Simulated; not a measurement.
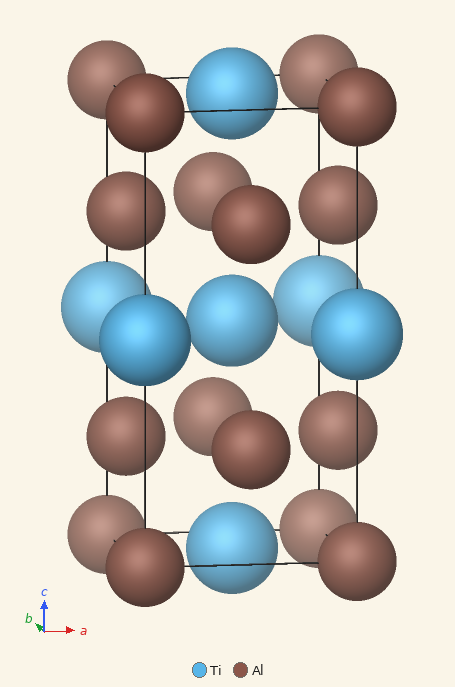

The crystal in a spheres-only representation, seen slightly off an axis. The box is the conventional unit cell; atoms on or close to its faces, edges and corners are drawn wherever they repeat. Cell: a = 3.88 Å, b = 3.88 Å, c = 8.30 Å, α = 90.00°, β = 90.00°, γ = 90.00°.

Provenance: a structure listed in the Materials Project. Earlier steps of the study, as a rule a relaxation of our own, may have changed the cell and positions, so they can lie some per cent off the listed ones. A calculation with the program used it as input.

State composition, symmetry and coordination.

Answer. The formula is Ti₃Al₅. The atoms follow space group P4/mmm (No. 123); the Bravais lattice is primitive tetragonal. Cell content: 3 Ti, 5 Al, that is 1 formula unit. Ti takes three kinds of site: 1b with eight Al and four Ti in a cuboctahedral arrangement (about 2.8 Å to Al, 2.7 Å to Ti); 1c with twelve Al in a cuboctahedral arrangement at about 2.7 to 2.9 Å; 1d with eight Al and four Ti in a cuboctahedral arrangement (about 2.8 Å to Al, 2.7 Å to Ti). Al takes two kinds of site: 4i with six Ti and six Al in a cuboctahedral arrangement (about 2.8 Å to Ti, 2.7 to 2.9 Å to Al); 1a with eight Al and four Ti in a cuboctahedral arrangement (about 2.9 Å to Al, 2.7 Å to Ti).

Computational set-up: DFT PBEsol, scalar-relativistic, plane waves, PAW, an energy cutoff of 420 eV, a 10×10×4 k-point grid, Gaussian smearing of 0.1 eV, no spin polarisation.

Does it come out as a metal, or with a gap?

Answer. No gap: in this calculation bands cross the Fermi level.

What net charge does each kind of atom have (Bader)?

Answer. Ti +0.60 to +0.72 e; Al -0.42 to -0.25 e.

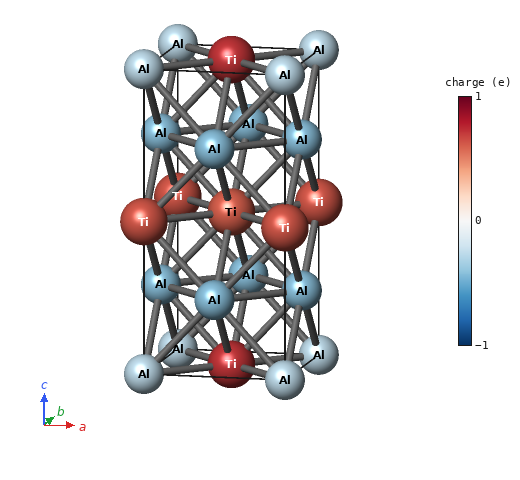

The atoms coloured by those charges. The run's cell of 8 atoms is drawn.

Is this the optimised geometry for these settings?

Answer. Yes. All forces vanish to within 0.01 eV/Å. The pressure is 0.0 GPa, close to zero.

Cost: the PBEsol single point behind this (8 atoms in its input) needed 37 s (wall time) on 2 threads of Intel Xeon 6975P-C (Granite Rapids), with a peak memory of 0.78 GiB. Launch command: `dft run input.yaml --threads 2 --pin off --max-ram 5120MiB --backend cpu --events-out ev --progress --plain --runs-dir out`. The host was shared, and the program was a development build.
